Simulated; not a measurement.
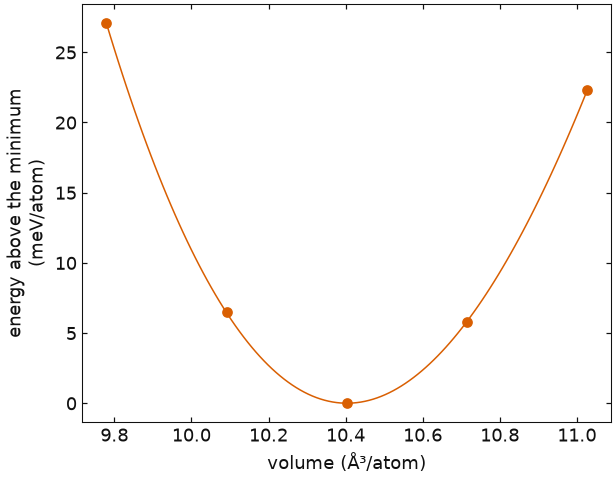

The figure shows the energy above the minimum against volume.

How it was computed, with an electronic-structure code: third-order Birch-Murnaghan fit to density functional energies at scaled volumes of the given relaxed cell, shape and atoms relaxed at each volume (as far as symmetry leaves them free); energies count from the fitted minimum; plane waves with PAW datasets, Γ-centred k mesh. Level: r2SCAN, no spin polarisation.

Question: For which of these solids was it computed?
A. NiSb, P6_3/mmc (No. 194)
B. Li₂S, Fm-3m (No. 225)
C. PbF₂, Fm-3m (No. 225)
D. AlN, P6_3mc (No. 186)

Answer: D, AlN: energy above the minimum from 0.0 meV/atom to 27.1 meV/atom, V0 10.4 Å³/atom, B0 210 GPa. The others give: Li₂S, energy above the minimum from 0.0 meV/atom to 8.3 meV/atom, V0 15.36 Å³/atom, B0 42.3 GPa; PbF₂, energy above the minimum from 0.0 meV/atom to 16.9 meV/atom, V0 17.3 Å³/atom, B0 77.2 GPa; NiSb, energy above the minimum from 0.0 meV/atom to 27.2 meV/atom, V0 17.13 Å³/atom, B0 125 GPa.

For NiSb, limits of the calculation: no spin polarisation, a magnetic state may lie lower.

Run times: 20 of the runs behind this (inputs of 3 to 4 atoms) took 2.2 s to 1.9 min of wall time each (median 19 s), on one thread of various Arm Neoverse and Intel Xeon processors. The hosts were shared, and the program was a development build.
